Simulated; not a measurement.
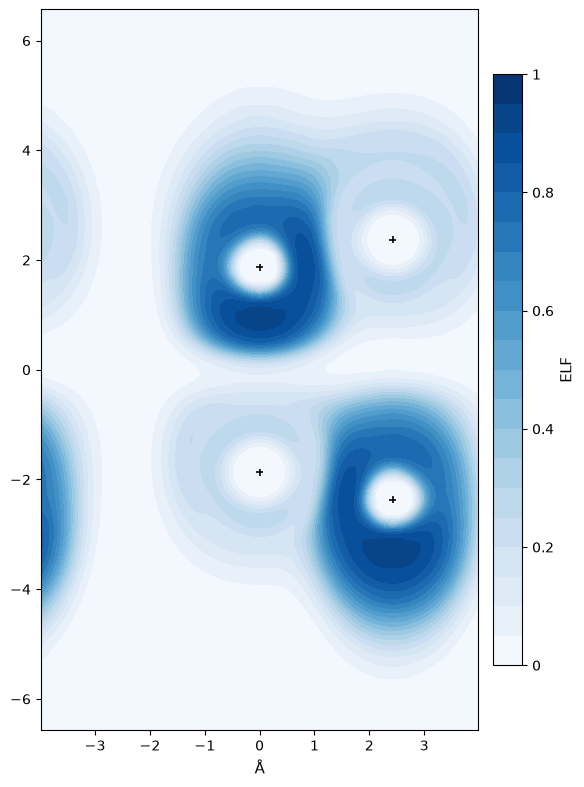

The electron localisation function on a plane through atoms (crosses mark nuclei in the plane).

Computed with an electronic-structure code, DFT PBE+D3(BJ), scalar-relativistic, plane waves, PAW.

Candidates:
A. Te2Mo (slab), a = 3.32 Å, b = 3.32 Å, c = 33.27 Å, α = 90.00°, β = 90.00°, γ = 120.00°. A point of a scan over the structure, not its minimum; not relaxed (largest force 1.3 eV/Å); computed without spin polarisation; PAW files of the earlier set (soft_1).
B. InP (slab), a = 4.20 Å, b = 4.20 Å, c = 18.51 Å, α = 90.00°, β = 90.00°, γ = 120.00°. A point of a scan over the structure, not its minimum; PAW files of the earlier set (soft_1).
C. CdTe (slab), a = 4.68 Å, b = 4.68 Å, c = 18.56 Å, α = 90.00°, β = 90.00°, γ = 120.00°. A point of a scan over the structure, not its minimum; PAW files of the earlier set (soft_1).

Question: Which system is this?

Answer: Candidate B: InP on the (110) plane of the calculation cell, a cut from vacuum to vacuum, which holds In and P. In–P (2.48 Å): the ELF peaks at about 0.85 in the valence shell of P, 0.8 Å from its nucleus, and is about 0.55 at the midpoint.

Wall-clock times: PBE+D3(BJ) single point (2 runs, 3 to 4 atoms), 13 to 18 s each; PBE+D3(BJ) relaxation (4 atoms), 1.9 min. They ran on one thread of Arm Neoverse V1. This isn't a like-for-like benchmark. The hosts were shared, so the times are rough. The program was a development build.
